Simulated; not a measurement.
Nudged elastic band of C₃₂H (part 1 of 2)

The run: nudged elastic band of C₃₂H (defect cell, 33 atoms in the cell). Method and program: DFT PBE+D3(BJ), scalar-relativistic, plane waves, PAW, no spin polarisation.

The structure derives from a Materials Project entry. It belongs to a series of runs on one base structure; here: climbing-image band for the jump of H by 0.65 A.

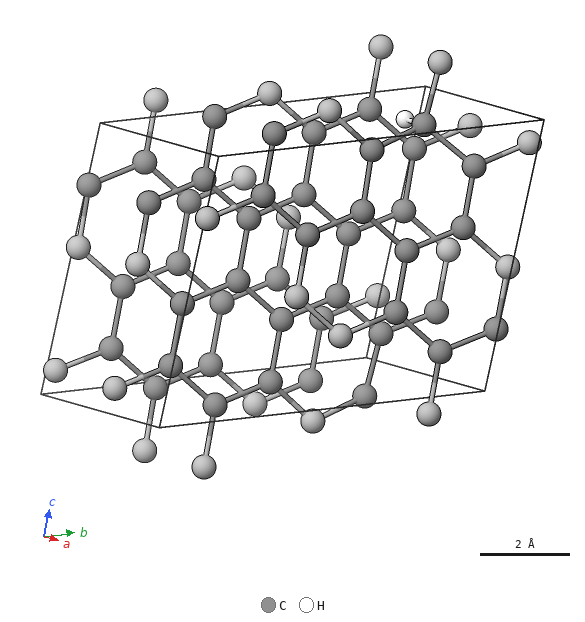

The input geometry (ball-and-stick view of the cell of the calculation, seen slightly off an axis; neighbours outside the cell are drawn fainter). An atom can appear more than once, as a periodic image. Near neighbours in the periodic cell (some may lie outside the picture): C has 3 C at 1.40 to 1.49 Å; C has 3 C at 1.49 Å and 1 H at 1.13 Å; H has 1 C at 1.13 Å.

## Summary

- outcome: converged
- highest image above the start: 0.476 eV
- highest image above the end: 0.476 eV
- electrons treated: 129
- hardware: 4 threads of Arm Neoverse V2, 24 GiB of memory available, shared host
- wall time: 19 min (CPU time 49 min)
- peak memory: 4.4 GiB

## Notes

The order of the saddle point was not checked.

## The input
```yaml
crystal:
  lattice:
    - [0.0, 0.0, 7.1348525476]
    - [-4.9294762873, 4.2690516923, 3.5674262738]
    - [-4.9294762874, -4.2690516922, 3.5674262738]
  atoms:
    - { symbol: C, position: [0.3765692574, 0.5421332182, 0.7087020327] }
    - { symbol: C, position: [0.875733994, 0.540426264, 0.7088972411] }
    - { symbol: C, position: [0.2525211293, 0.9167103414, 0.5838015024] }
    - { symbol: C, position: [0.7491546247, 0.9186894667, 0.5825752194] }
    - { symbol: C, position: [0.1289994085, 0.291503013, 0.4584953277] }
    - { symbol: C, position: [0.6283982073, 0.2933138694, 0.4566876204] }
    - { symbol: C, position: [-0.0027729828, 0.666509342, 0.3347416153] }
    - { symbol: C, position: [0.4999661739, 0.6682119127, 0.333730192] }
    - { symbol: C, position: [0.3749892675, 0.0411004065, 0.209569263] }
    - { symbol: C, position: [0.8774198191, 0.0412960485, 0.207868263] }
    - { symbol: C, position: [0.2484686117, 0.4152596647, 0.0834919819] }
    - { symbol: C, position: [0.7519680273, 0.4162652991, 0.0817888452] }
    - { symbol: C, position: [0.1221895804, 0.7912453536, 0.9587556172] }
    - { symbol: C, position: [0.5787881941, 0.7919737544, 0.958003913] }
    - { symbol: C, position: [1.0030651962, 0.1661971195, 0.8332906798] }
    - { symbol: C, position: [0.5004012042, 0.1674243724, 0.831311115] }
    - { symbol: C, position: [0.50373124, 0.3344822785, 0.665527924] }
    - { symbol: C, position: [0.0049435665, 0.3324540181, 0.6667093202] }
    - { symbol: C, position: [0.3779802316, 0.7090073247, 0.5424298184] }
    - { symbol: C, position: [0.8729235894, 0.7084181865, 0.5412424127] }
    - { symbol: C, position: [0.254068977, 0.0832896586, 0.4175420401] }
    - { symbol: C, position: [0.7537534692, 0.0844725039, 0.4155186373] }
    - { symbol: C, position: [0.1248573025, 0.4576153952, 0.2923864872] }
    - { symbol: C, position: [0.6250107325, 0.4590536204, 0.2909471931] }
    - { symbol: C, position: [0.4916711337, 0.8346802779, 0.1713892748] }
    - { symbol: C, position: [-0.0032279946, 0.8335055998, 0.1672940636] }
    - { symbol: C, position: [0.3725487017, 0.2087596943, 0.0415822827] }
    - { symbol: C, position: [0.8794607, 0.2075668848, 0.0409940353] }
    - { symbol: C, position: [0.2475692079, 0.5827086946, 0.9164948378] }
    - { symbol: C, position: [0.7478411993, 0.5786017038, 0.9153166334] }
    - { symbol: C, position: [0.1247500522, 0.9579521613, 0.792048046] }
    - { symbol: C, position: [0.6192493436, 0.9627461817, 0.7872528552] }
    - { symbol: H, position: [0.420527365, -0.2087650049, -0.0414242842] }
basis:
  ecutwfc: 420
  xc_grid: 2
kpoints:
  mp_grid: { grid: [4, 4, 4], shift: [0.0, 0.0, 0.0] }
hamiltonian:
  xc: pbe
  dispersion: d3bj
scf:
  occupations: { method: gaussian, width: 0.1 }
output:
  forces: true
neb:
  images: 5
  f_tol: 0.05
  max_iterations: 70
  order_check: false
  final_atoms:
    - { symbol: C, position: [0.3749425009, 0.540426264, 0.7088972411] }
    - { symbol: C, position: [0.8725954917, 0.5421332182, 0.7087020327] }
    - { symbol: C, position: [0.2495806892, 0.9186894667, 0.5825752194] }
    - { symbol: C, position: [0.7469670269, 0.9167103414, 0.5838015024] }
    - { symbol: C, position: [0.1216003029, 0.2933138694, 0.4566876204] }
    - { symbol: C, position: [0.6210022508, 0.291503013, 0.4584953277] }
    - { symbol: C, position: [-0.0019082786, 0.6682119127, 0.333730192] }
    - { symbol: C, position: [0.5015220254, 0.666509342, 0.3347416153] }
    - { symbol: C, position: [0.3734158693, 0.0412960485, 0.207868263] }
    - { symbol: C, position: [0.8743410631, 0.0411004065, 0.209569263] }
    - { symbol: C, position: [0.2499778285, 0.4162652991, 0.0817888452] }
    - { symbol: C, position: [0.7527797417, 0.4152596647, 0.0834919819] }
    - { symbol: C, position: [0.1712341384, 0.7919737544, 0.958003913] }
    - { symbol: C, position: [0.6278094488, 0.7912453536, 0.9587556172] }
    - { symbol: C, position: [1.0008633084, 0.1674243724, 0.831311115] }
    - { symbol: C, position: [0.4974470046, 0.1661971195, 0.8332906798] }
    - { symbol: C, position: [0.4958930951, 0.3324540181, 0.6667093202] }
    - { symbol: C, position: [-0.0037414425, 0.3344822785, 0.665527924] }
    - { symbol: C, position: [0.3774158115, 0.7084181865, 0.5412424127] }
    - { symbol: C, position: [0.8705826253, 0.7090073247, 0.5424298184] }
    - { symbol: C, position: [0.2462553895, 0.0844725039, 0.4155186373] }
    - { symbol: C, position: [0.7450993243, 0.0832896586, 0.4175420401] }
    - { symbol: C, position: [0.1249884539, 0.4590536204, 0.2909471931] }
    - { symbol: C, position: [0.6251408152, 0.4576153952, 0.2923864872] }
    - { symbol: C, position: [0.5024283312, 0.8335055998, 0.1672940636] }
    - { symbol: C, position: [0.0022593136, 0.8346802779, 0.1713892748] }
    - { symbol: C, position: [0.3719783799, 0.2075668848, 0.0409940353] }
    - { symbol: C, position: [0.8771093214, 0.2087596943, 0.0415822827] }
    - { symbol: C, position: [0.2582404635, 0.5786017038, 0.9153166334] }
    - { symbol: C, position: [0.7532272597, 0.5827086946, 0.9164948378] }
    - { symbol: C, position: [0.1307516195, 0.9627461817, 0.7872528552] }
    - { symbol: C, position: [0.6252497406, 0.9579521613, 0.792048046] }
    - { symbol: H, position: [0.3296619242, -0.2087650049, -0.0414242842] }
```

Launch command:
```bash
dft run input.yaml --threads 4 --pin off --max-ram 10240MiB --backend cpu --events-out ev --progress --plain --runs-dir out
```

## Log
```
Warning: neb: disabling space-group detection — the band's intermediate images generally break the endpoint symmetry, so no spatial operation reduces the k-mesh or symmetrises the density, except that a semilocal band can use its path's symmetry ahead of convergence; time reversal is kept, so that k and −k are solved as one point where they differ and the mesh holds both, and exact exchange and, on two spinor components, a DFT+U term hold to it where the run has them: on two components no moment then forms, and a state that bears one, which a typed moment (crystal.atoms[].spin; refused beside efield: under a hybrid functional) reaches, can lie lower, under hf by electronvolts; crystal.symmetry.detect: false (a key that needs symmetry detection or time reversal refuses this as the deck is read) with time_reversal: false beside it drops time reversal too
Engine: dft, aarch64-unknown-linux-gnu
Pseudopotentials: kind: paw
Pseudopotential: C, paw, valence charge 4, recommended cutoff 420 eV (normal), C.paw
Pseudopotential: H, paw, valence charge 1, recommended cutoff 420 eV (normal), H.paw
Functional definition: PBE
  parameter kappa = 0.804
  parameter beta = 0.06672455060314922
  exchange = pbe_x(kappa = kappa, mu = beta*pi^2/3)
  correlation = pbe_c(beta = beta)
parallel-image band execution: 4 concurrent image workers
NEB image 0
Crystal: 33 atoms, lattice volume = 300.294 Å³
Basis set: ecut = 420 eV, 5865 PW (Γ), exchange–correlation on 96×100×100 points (8 copies of the dense FFT grid, shifted against one another)
Bands: 98, of which v1, the nominal top of the filled ones, is band 65 counted from 1 (64 counted from 0)
Symmetry: 1 space group operations
k-points: 36 of 64 (time reversal used)
Non-local potential: C, projectors of the file, l = 0: 2, l = 1: 2, l = 2: 1
Non-local potential: H, projectors of the file, l = 0: 2, l = 1: 1
PAW form: soft (Blöchl's): semilocal exchange-correlation on the pseudo side does not see the compensation charge
PAW one-centre angular grid: C, 110 points (default); XC on 64 Gauss nodes
PAW one-centre angular grid: H, 110 points (default); XC on 64 Gauss nodes
Initial density: superposition of atomic densities (neutral atoms: chi_scale 0, normalization atom), corrected by the library's trained network
Initial wavefunctions: pseudopotential atomic-orbital guess
Functional: x = pbe(κ = 0.804, μ = 0.2195149727645171), c = pbe(β = 0.06672455060314922)
SCF iter   1: F=—  HF=-8048.940032 eV  |F-HF|=—  |Δ(HF+E_count)|=         —  Δρ=3.74e-3  dr2=5.77e-2  ethr=1.77e-3  ⟨swp⟩=9.5  Hψ=19813  notcnv=0  defer=579
preconditioner: auto → LDOS  [metal: Δε(μ)=0.036 eV  Ē_g=15.573 eV  σ=0.100 eV  W_gap=0.20  n_scr=66 (ndim 8)  ℏωp=24.3 eV  f_vac=0.049  D(μ)=4.59/eV (n_scr^D=16)  β→1.0]
SCF iter   2: F=—  HF=-8048.933092 eV  |F-HF|=—  |Δ(HF+E_count)|=   6.94e-3  Δρ=1.92e-3  dr2=1.21e-2  ethr=4.48e-5  ⟨swp⟩=2.0  Hψ=6281  notcnv=0  defer=685
SCF iter   3: F=—  HF=-8048.930802 eV  |F-HF|=—  |Δ(HF+E_count)|=   2.29e-3  Δρ=8.17e-4  dr2=2.53e-3  ethr=9.39e-6  ⟨swp⟩=2.0  Hψ=4869  notcnv=0  defer=685
SCF iter   4: F=—  HF=-8048.930332 eV  |F-HF|=—  |Δ(HF+E_count)|=   4.71e-4  Δρ=2.40e-4  dr2=2.50e-4  ethr=1.96e-6  ⟨swp⟩=2.0  Hψ=4397  notcnv=0  defer=685
SCF iter   5: F=—  HF=-8048.930311 eV  |F-HF|=—  |Δ(HF+E_count)|=   2.04e-5  Δρ=1.17e-4  dr2=5.16e-5  ethr=1.94e-7  ⟨swp⟩=2.0  Hψ=4379  notcnv=0  defer=685
SCF iter   6: F=—  HF=-8048.930130 eV  |F-HF|=—  |Δ(HF+E_count)|=   1.81e-4  Δρ=5.51e-5  dr2=1.15e-5  ethr=4.00e-8  ⟨swp⟩=2.4  Hψ=4482  notcnv=0  defer=685
SCF iter   7: F=—  HF=-8048.930129 eV  |F-HF|=—  |Δ(HF+E_count)|=   1.14e-6  Δρ=3.22e-5  dr2=3.82e-6  ethr=8.92e-9  ⟨swp⟩=2.0  Hψ=4246  notcnv=0  defer=685
SCF iter   8: F=—  HF=-8048.930128 eV  |F-HF|=—  |Δ(HF+E_count)|=   7.76e-7  Δρ=1.66e-5  dr2=8.77e-7  ethr=2.96e-9  ⟨swp⟩=2.0  Hψ=4341  notcnv=0  defer=685
SCF iter   9: F=—  HF=-8048.930128 eV  |F-HF|=—  |Δ(HF+E_count)|=   6.40e-8  Δρ=8.68e-6  dr2=2.70e-7  ethr=6.80e-10  ⟨swp⟩=2.0  Hψ=4148  notcnv=0  defer=685
SCF iter  10: F=—  HF=-8048.930128 eV  |F-HF|=—  |Δ(HF+E_count)|=   3.92e-8  Δρ=5.51e-6  dr2=1.12e-7  ethr=7.75e-11  ⟨swp⟩=4.0  Hψ=10189  notcnv=0
SCF iter  11: F=-8048.930128 eV  HF=-8048.930128 eV  |F-HF|=2.32e-8  |Δ(HF+E_count)|=   2.39e-8  Δρ=3.12e-6  dr2=3.54e-8  ethr=7.75e-11  ⟨swp⟩=4.0  Hψ=10009  notcnv=0
SCF 1 converged in 11 iterations: F = -8048.930128 eV  dr2 = 3.54e-8
  greatest PAW one-centre occupation: 0.674 electrons in one spin orbital (limit 2), on the C atom at site 4 (counted from 0), in its partial waves of l = 0
NSCF: frozen V_eff on 36 k-points
NEB image 6
SCF iter   1: F=—  HF=-8048.940143 eV  |F-HF|=—  |Δ(HF+E_count)|=         —  Δρ=3.74e-3  dr2=5.77e-2  ethr=1.77e-3  ⟨swp⟩=9.5  Hψ=19797  notcnv=0  defer=593
SCF iter   2: F=—  HF=-8048.933134 eV  |F-HF|=—  |Δ(HF+E_count)|=   7.01e-3  Δρ=1.92e-3  dr2=1.23e-2  ethr=4.47e-5  ⟨swp⟩=2.0  Hψ=6275  notcnv=0  defer=676
SCF iter   3: F=—  HF=-8048.930797 eV  |F-HF|=—  |Δ(HF+E_count)|=   2.34e-3  Δρ=8.16e-4  dr2=2.54e-3  ethr=9.51e-6  ⟨swp⟩=2.0  Hψ=4850  notcnv=0  defer=676
SCF iter   4: F=—  HF=-8048.930326 eV  |F-HF|=—  |Δ(HF+E_count)|=   4.72e-4  Δρ=2.37e-4  dr2=2.46e-4  ethr=1.97e-6  ⟨swp⟩=2.0  Hψ=4382  notcnv=0  defer=676
SCF iter   5: F=—  HF=-8048.930309 eV  |F-HF|=—  |Δ(HF+E_count)|=   1.66e-5  Δρ=1.15e-4  dr2=5.12e-5  ethr=1.91e-7  ⟨swp⟩=2.0  Hψ=4390  notcnv=0  defer=676
SCF iter   6: F=—  HF=-8048.930130 eV  |F-HF|=—  |Δ(HF+E_count)|=   1.79e-4  Δρ=5.31e-5  dr2=1.10e-5  ethr=3.97e-8  ⟨swp⟩=2.2  Hψ=4395  notcnv=0  defer=676
SCF iter   7: F=—  HF=-8048.930129 eV  |F-HF|=—  |Δ(HF+E_count)|=   1.04e-6  Δρ=3.03e-5  dr2=3.42e-6  ethr=8.54e-9  ⟨swp⟩=2.0  Hψ=4267  notcnv=0  defer=676
SCF iter   8: F=—  HF=-8048.930128 eV  |F-HF|=—  |Δ(HF+E_count)|=   6.72e-7  Δρ=1.52e-5  dr2=7.40e-7  ethr=2.65e-9  ⟨swp⟩=2.0  Hψ=4368  notcnv=0  defer=676
SCF iter   9: F=—  HF=-8048.930128 eV  |F-HF|=—  |Δ(HF+E_count)|=   3.53e-8  Δρ=7.77e-6  dr2=2.08e-7  ethr=5.74e-10  ⟨swp⟩=2.1  Hψ=4139  notcnv=0  defer=676
SCF iter  10: F=-8048.930128 eV  HF=-8048.930128 eV  |F-HF|=6.17e-8  |Δ(HF+E_count)|=   2.56e-8  Δρ=4.85e-6  dr2=8.66e-8  ethr=7.75e-11  ⟨swp⟩=4.0  Hψ=10124  notcnv=0
SCF 2 converged in 10 iterations: F = -8048.930128 eV  dr2 = 8.66e-8
[... from here on the iterations of each SCF are left out, up to the last one ...]
NSCF: frozen V_eff on 36 k-points
NEB end point (image 0): max|allowed force component| = 3.785e-3 eV/Å (the criterion of neb.relax_end_points is 1.000e-2)
NEB end point (image 6): max|allowed force component| = 3.844e-3 eV/Å (the criterion of neb.relax_end_points is 1.000e-2)
NEB image 1
preconditioner: auto → LDOS  [metal: Δε(μ)=0.021 eV  Ē_g=15.548 eV  σ=0.100 eV  W_gap=0.12  n_scr=66 (ndim 8)  ℏωp=24.3 eV  f_vac=0.050  D(μ)=3.75/eV (n_scr^D=16)  β→1.0]
SCF 3 converged in 10 iterations: F = -8048.715041 eV  dr2 = 6.62e-8
NEB image 2
preconditioner: auto → LDOS  [metal: Δε(μ)=0.091 eV  Ē_g=15.527 eV  σ=0.100 eV  W_gap=0.46  n_scr=66 (ndim 8)  ℏωp=24.3 eV  f_vac=0.050  D(μ)=3.11/eV (n_scr^D=14)  β→1.0]
SCF 4 converged in 10 iterations: F = -8048.424206 eV  dr2 = 2.21e-8
NEB image 3
preconditioner: auto → LDOS  [metal: Δε(μ)=0.100 eV  Ē_g=15.518 eV  σ=0.100 eV  W_gap=0.43  n_scr=66 (ndim 8)  ℏωp=24.3 eV  f_vac=0.050  D(μ)=2.71/eV (n_scr^D=14)  β→1.0]
SCF 5 converged in 10 iterations: F = -8048.320655 eV  dr2 = 1.00e-8
NEB image 4
preconditioner: auto → LDOS  [metal: Δε(μ)=0.091 eV  Ē_g=15.526 eV  σ=0.100 eV  W_gap=0.46  n_scr=66 (ndim 8)  ℏωp=24.3 eV  f_vac=0.050  D(μ)=3.11/eV (n_scr^D=14)  β→1.0]
SCF 6 converged in 10 iterations: F = -8048.424206 eV  dr2 = 2.09e-8
NEB image 5
preconditioner: auto → LDOS  [metal: Δε(μ)=0.021 eV  Ē_g=15.547 eV  σ=0.100 eV  W_gap=0.12  n_scr=66 (ndim 8)  ℏωp=24.3 eV  f_vac=0.049  D(μ)=3.75/eV (n_scr^D=16)  β→1.0]
SCF 7 converged in 10 iterations: F = -8048.715041 eV  dr2 = 6.67e-8
NEB iter   1: max|band force component| = 1.011e0 eV/Å  barrier→ = 0.6095 eV  barrier← = 0.6095 eV  Δτ_max = 0.0935 Å  (71 SCF iters)
NEB image 1
Initial density: handed on by an earlier stage of this run
Initial wavefunctions: those handed on with the density
preconditioner: auto → LDOS  [metal: Δε(μ)=0.018 eV  Ē_g=15.516 eV  σ=0.100 eV  W_gap=0.10  n_scr=66 (ndim 8)  ℏωp=24.3 eV  f_vac=0.059  D(μ)=4.31/eV (n_scr^D=16)  β→1.0]
SCF 8 converged in 10 iterations: F = -8048.836629 eV  dr2 = 9.77e-8
NEB image 2
preconditioner: auto → LDOS  [metal: Δε(μ)=0.016 eV  Ē_g=15.499 eV  σ=0.100 eV  W_gap=0.09  n_scr=66 (ndim 8)  ℏωp=24.3 eV  f_vac=0.063  D(μ)=3.43/eV (n_scr^D=14)  β→1.0]
SCF 9 converged in 10 iterations: F = -8048.562385 eV  dr2 = 3.69e-8
NEB image 3
preconditioner: auto → LDOS  [metal: Δε(μ)=0.072 eV  Ē_g=15.491 eV  σ=0.100 eV  W_gap=0.39  n_scr=66 (ndim 8)  ℏωp=24.3 eV  f_vac=0.067  D(μ)=2.87/eV (n_scr^D=14)  β→1.0]
SCF 10 converged in 10 iterations: F = -8048.441606 eV  dr2 = 1.90e-8
NEB image 4
SCF 11 converged in 10 iterations: F = -8048.562385 eV  dr2 = 3.59e-8
NEB image 5
SCF 12 converged in 10 iterations: F = -8048.836630 eV  dr2 = 9.67e-8
NEB iter   2: max|band force component| = 1.208e0 eV/Å  barrier→ = 0.4885 eV  barrier← = 0.4885 eV  Δτ_max = 0.0463 Å  (50 SCF iters)
[... from here on the SCF iterations and repeated set-up lines of each step are left out, up to the last step ...]
NEB image 1
SCF 13 converged in 11 iterations: F = -8048.879780 eV  dr2 = 2.30e-8
NEB image 2
SCF 14 converged in 10 iterations: F = -8048.663496 eV  dr2 = 2.25e-8
NEB image 3
SCF 15 converged in 9 iterations: F = -8048.451179 eV  dr2 = 1.20e-8
NEB image 4
SCF 16 converged in 10 iterations: F = -8048.663507 eV  dr2 = 2.23e-8
NEB image 5
SCF 17 converged in 11 iterations: F = -8048.879783 eV  dr2 = 2.48e-8
NEB iter   3: max|band force component| = 7.766e-1 eV/Å  barrier→ = 0.4789 eV  barrier← = 0.4789 eV  Δτ_max = 0.0417 Å  (51 SCF iters)
NEB image 1
SCF 18 converged in 9 iterations: F = -8048.896668 eV  dr2 = 2.05e-8
NEB image 2
SCF 19 converged in 10 iterations: F = -8048.715283 eV  dr2 = 2.71e-8
NEB image 3
SCF 20 converged in 8 iterations: F = -8048.453423 eV  dr2 = 1.33e-8
NEB image 4
SCF 21 converged in 10 iterations: F = -8048.715283 eV  dr2 = 2.51e-8
NEB image 5
SCF 22 converged in 9 iterations: F = -8048.896669 eV  dr2 = 2.00e-8
NEB iter   4: max|band force component| = 1.725e-1 eV/Å  barrier→ = 0.4767 eV  barrier← = 0.4767 eV  CI = image 3  Δτ_max = 0.0097 Å  (46 SCF iters)
NEB image 1
preconditioner: auto → LDOS  [metal: Δε(μ)=0.022 eV  Ē_g=15.528 eV  σ=0.100 eV  W_gap=0.12  n_scr=66 (ndim 8)  ℏωp=24.3 eV  f_vac=0.062  D(μ)=4.67/eV (n_scr^D=16)  β→1.0]
SCF 23 converged in 8 iterations: F = -8048.898162 eV  dr2 = 5.29e-8
NEB image 2
preconditioner: auto → LDOS  [metal: Δε(μ)=0.031 eV  Ē_g=15.512 eV  σ=0.100 eV  W_gap=0.17  n_scr=66 (ndim 8)  ℏωp=24.3 eV  f_vac=0.068  D(μ)=3.89/eV (n_scr^D=16)  β→1.0]
SCF 24 converged in 7 iterations: F = -8048.714408 eV  dr2 = 4.72e-8
NEB image 3
preconditioner: auto → LDOS  [metal: Δε(μ)=0.082 eV  Ē_g=15.495 eV  σ=0.100 eV  W_gap=0.44  n_scr=66 (ndim 8)  ℏωp=24.3 eV  f_vac=0.068  D(μ)=2.83/eV (n_scr^D=14)  β→1.0]
SCF 25 converged in 7 iterations: F = -8048.453662 eV  dr2 = 2.74e-8
NEB image 4
SCF 26 converged in 7 iterations: F = -8048.714410 eV  dr2 = 4.35e-8
NEB image 5
iter 1 solved again at ethr=1.01e-6 eV; its pass at ethr=3.10e-3 eV (dr2=1.30e-3 eV) is discarded
SCF iter   1: F=—  HF=-8048.898687 eV  |F-HF|=—  |Δ(HF+E_count)|=         —  Δρ=7.78e-4  dr2=1.19e-3  ethr=1.01e-6  ⟨swp⟩=2.0  Hψ=12232  notcnv=0
SCF iter   2: F=—  HF=-8048.898498 eV  |F-HF|=—  |Δ(HF+E_count)|=   1.89e-4  Δρ=3.70e-4  dr2=4.23e-4  ethr=9.26e-7  ⟨swp⟩=2.0  Hψ=5610  notcnv=0
SCF iter   3: F=—  HF=-8048.898370 eV  |F-HF|=—  |Δ(HF+E_count)|=   1.28e-4  Δρ=1.29e-4  dr2=3.89e-5  ethr=3.28e-7  ⟨swp⟩=2.0  Hψ=5303  notcnv=0
SCF iter   4: F=—  HF=-8048.898167 eV  |F-HF|=—  |Δ(HF+E_count)|=   2.03e-4  Δρ=7.30e-5  dr2=1.56e-5  ethr=3.01e-8  ⟨swp⟩=2.0  Hψ=5253  notcnv=0
SCF iter   5: F=—  HF=-8048.898164 eV  |F-HF|=—  |Δ(HF+E_count)|=   2.28e-6  Δρ=4.53e-5  dr2=7.05e-6  ethr=1.21e-8  ⟨swp⟩=2.1  Hψ=5036  notcnv=0
SCF iter   6: F=—  HF=-8048.898163 eV  |F-HF|=—  |Δ(HF+E_count)|=   1.44e-6  Δρ=2.51e-5  dr2=2.39e-6  ethr=5.47e-9  ⟨swp⟩=2.1  Hψ=4957  notcnv=0
SCF iter   7: F=—  HF=-8048.898162 eV  |F-HF|=—  |Δ(HF+E_count)|=   7.26e-7  Δρ=8.74e-6  dr2=2.27e-7  ethr=1.85e-9  ⟨swp⟩=2.0  Hψ=5056  notcnv=0
SCF iter   8: F=-8048.898162 eV  HF=-8048.898162 eV  |F-HF|=3.69e-8  |Δ(HF+E_count)|=   3.08e-8  Δρ=3.97e-6  dr2=5.03e-8  ethr=7.75e-11  ⟨swp⟩=4.4  Hψ=10404  notcnv=0
SCF 27 converged in 8 iterations: F = -8048.898162 eV  dr2 = 5.03e-8
NEB image 1
NSCF: frozen V_eff on 36 k-points
NEB image 2
NSCF: frozen V_eff on 36 k-points
NEB image 4
NSCF: frozen V_eff on 36 k-points
NEB image 5
NSCF: frozen V_eff on 36 k-points
NEB image 3
NSCF: frozen V_eff on 36 k-points
the band table was solved once a step of the walk had ended and its energy, with any forces and stress, was formed, with the checks that follow a solve (16771 applications of the Hamiltonian). They found nothing against the state; the energy, forces and stress were not computed again (output.eigenvalues in the input reference)
NEB iter   5: max|band force component| = 3.672e-2 eV/Å  barrier→ = 0.4765 eV  barrier← = 0.4765 eV  CI = image 3  Δτ_max = 0.0000 Å  (37 SCF iters)
```

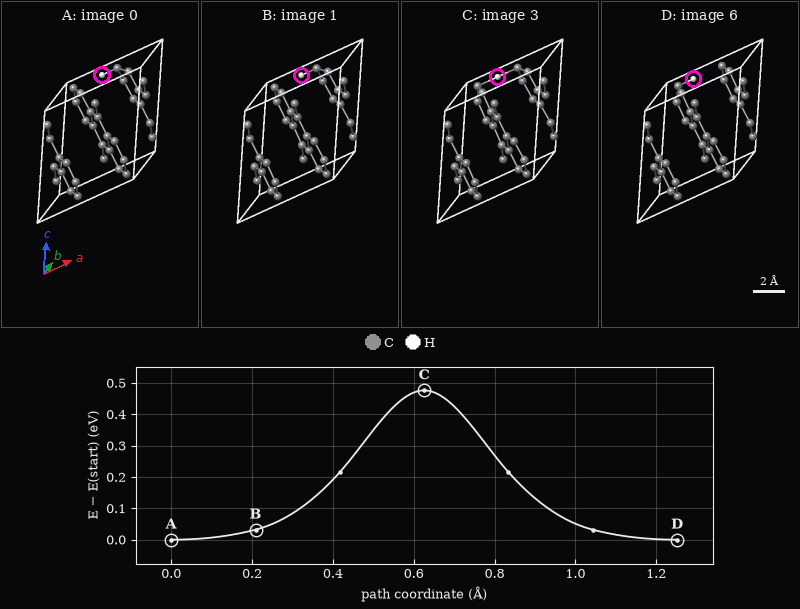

Images of the last band (counted from 0; ball-and-stick, reduced simulation cell, seen slightly off an axis), with the moving atom and its periodic copies ringed, above the energy along the path; the line is a cubic interpolation that uses the forces. The highest image is number 3, 0.476 eV above the start and 0.476 eV above the end (the climbing image); start and end have the same energy. The path is 1.25 Å long, and H33 moves most (0.65 Å). The band converged in 5 iterations.
